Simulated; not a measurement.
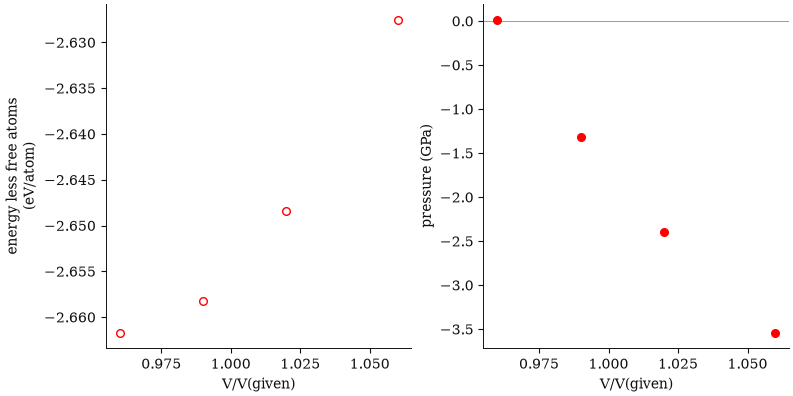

Calculation: periodic Kohn-Sham DFT of a crystal at fixed atoms, scaled to the stated factor times the given cell; pressure positive in compression, energy less spherical unpolarised free atoms. Level: PBEsol.

- method: all-electron LAPW
- relativity: scalar
- k mesh: 8×8×8
- occupations: Fermi–Dirac
- smearing width: 0.02 eV
- basis error target: 0.25 (meV/atom)
- nucleus: Gaussian

Cell as given: a = 4.290 Å, b = 4.290 Å, c = 4.290 Å, α = 60.00°, β = 60.00°, γ = 60.00°; 2 atoms.

Caption: Energy less free atoms and pressure against V/V(given) for AgI, space group Fm-3m (No. 225).

V(given) is 27.91 Å³/atom.

The energy less free atoms rises from −2.6617 eV/atom at V/V(given) 0.96 to −2.6275 eV/atom at 1.06. The pressure falls from 0.017 GPa at V/V(given) 0.96 to −3.540 GPa at 1.06.

Keep in mind: no spin-orbit coupling on heavy atoms; small gap, it may come from the mesh.

Time and hardware: 4 timed runs behind this (inputs of 2 atoms) needed 7.4 to 7.6 s of wall time each, on one thread of Intel Xeon 6975P-C (Granite Rapids). The hosts were shared with other jobs. The program was a development build.
